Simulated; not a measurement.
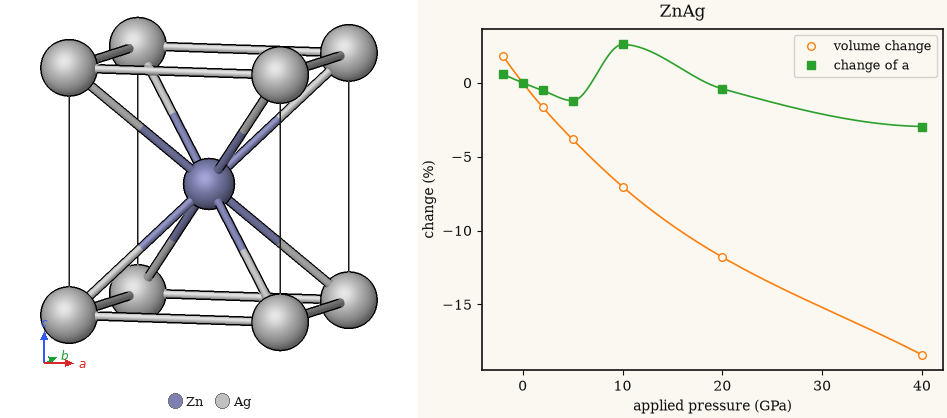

Plotted: volume change and change of a against applied pressure for ZnAg, space group P4/mmm (No. 123). The conventional cell is drawn beside the plot.

Cell as given: a = 3.003 Å, b = 3.003 Å, c = 3.364 Å, α = 90.00°, β = 90.00°, γ = 90.00°; 2 atoms.

Method: volume, enthalpy and cell of a crystal along a series of hydrostatic pressures at zero temperature, keeping its symmetry; changes are against the given cell; the k mesh follows the cell and the gap; plane waves with PAW datasets, Γ-centred k mesh. Level: PBEsol, no spin polarisation.

- wave cutoff: 420 eV
- occupations: Gaussian
- k mesh at zero pressure: 16×16×10
- smearing width at zero pressure: 0.1 eV

The change of b equals the change of a.

Tabulate the plotted points.

```tsv
applied pressure (GPa)	volume change (%)	change of a (%)
-2	1.83	0.59
0	0.00	0.00
2	-1.65	-0.52
5	-3.83	-1.21
10	-7.03	2.59
20	-11.80	-0.41
40	-18.41	-2.96
```

Cost: 7 timed runs behind this (inputs of 2 atoms) took 23 s to 5.7 min of wall time each (median 40 s), on one thread (processor not recorded). Of these: PBEsol cell relaxation, 5.7 min. The program was a development build.
